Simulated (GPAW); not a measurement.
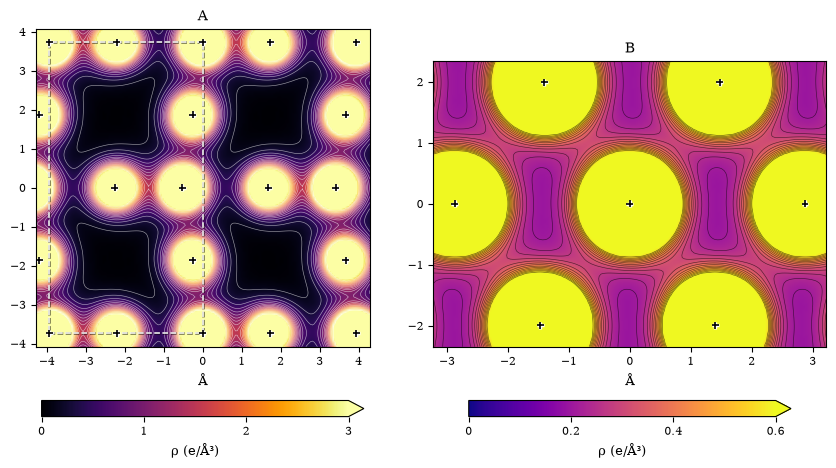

The valence electron density of 2 systems, each on a plane through atoms (crosses mark nuclei in the plane).

The calculation used GPAW, Kohn-Sham DFT of a periodic cell, PBE, GPAW PAW data sets (gpaw-data 1.2.1).

System 1: Cu, the (110) plane of the standardised cell. Space group P-1; a cell that goes back to a database of computed crystals (as listed there, or changed since), not necessarily the ambient phase; computed pressure about 9 GPa in this cell.

```xyz
2
Lattice="2.8450 2.8746 -0.0094 0.0053 0.0037 -2.7463 -2.8739 0.0288 0.0055" Properties=species:S:1:pos:R:3 pbc="T T T"
Cu    0.0000    0.0000    0.0000
Cu    1.4252    1.4392   -1.3778
```

System 2: WO$_{3}$, the (11̄0) plane of the conventional cell. Space group Pmmn; not relaxed (largest force 0.9 eV/Å); computed pressure about 10 GPa in this cell.

```yaml
crystal:
  lattice:
    - [5.25007, 0.00000, 0.00000]
    - [0.00000, 5.30310, 0.00000]
    - [0.00000, 0.00000, 3.93480]
  atoms:
    - { symbol: W, position: [0.00000, 0.50000, 0.06640] }
    - { symbol: W, position: [0.50000, 0.00000, 0.93360] }
    - { symbol: O, position: [0.00000, 0.50000, 0.50600] }
    - { symbol: O, position: [0.50000, 0.00000, 0.49400] }
    - { symbol: O, position: [0.25000, 0.25000, 0.00000] }
    - { symbol: O, position: [0.75000, 0.25000, 0.00000] }
    - { symbol: O, position: [0.75000, 0.75000, 0.00000] }
    - { symbol: O, position: [0.25000, 0.75000, 0.00000] }
```

Match each panel to its system.

Panel A is system 2, WO$_{3}$: the plane holds W and O. W–O (1.73 Å): the density is about 1.5 e/Å³ at the midpoint. Panel B is system 1, Cu: the plane holds Cu. Cu–Cu (2.44 Å): the density is about 0.31 e/Å³ at the midpoint.

Of two timed runs behind this (PBE single point), the shorter needed 88 s of wall time and the longer 3.4 min, on one thread of Arm Neoverse V2 or Intel Xeon Platinum 8259CL (Skylake/Cascade Lake). The hosts were shared, so the times are rough.
